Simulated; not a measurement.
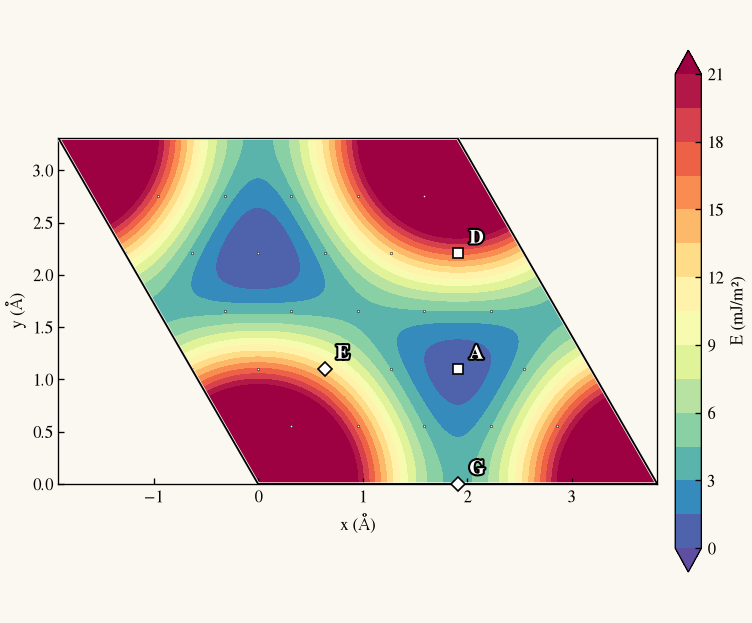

A bilayer of two YBrO sheets (12 atoms in the cell). 
- The upper layer of a bilayer is slid over the lower one; relaxed at each slide: nothing; the origin of the map has Br7 above Br6; the distance between the facing planes is held at 3.63 Å.
- Places are given modulo a cell vector. The map is drawn in real space over the plane of the slide.
- The grid has 6 × 6 points; 10 points were computed and 26 follow by symmetry.
- All energies are given in mJ/m² relative to the lowest grid point.
- At a held distance the lowest stacking need not be the one that binds best once the distance relaxes.
- Method: DFT PBE+D3(BJ), scalar-relativistic, plane waves, PAW. Settings: cutoff 420 eV, k-mesh 9×9×1, gaussian smearing 0.05 eV, no spin polarisation.

Drawn: filled contours, dots at the grid points, the outline of one cell of the plane, one colour for all values above the top of the scale, lettered points. Between grid points the surface is interpolated.

> Is E the lowest point of the computed grid?

No. E lies 12.4 mJ/m² above the lowest grid point, which is at (2/6, 4/6) of the cell vectors.

> What kind of point is each of A, D, E, G: minimum, saddle, maximum or slope?

A: minimum; D: on a slope; E: on a slope; G: saddle point. (In these two coordinates alone; a stationary point may lie a little off the grid point.)

> Rank the lettered points by energy, lowest first.

A (0.5 mJ/m²), G (4.0 mJ/m²), E (12.4 mJ/m²), D (16.8 mJ/m²).

The run behind this (12 atoms in its input) took 11 min on one thread of Intel Xeon Platinum 8488C (Sapphire Rapids). Command: `dft run input.yaml --threads 1 --pin off --max-ram 3072MiB --backend cpu --events-out ev --progress --plain --runs-dir out`. The host was shared, and the program was a development build.
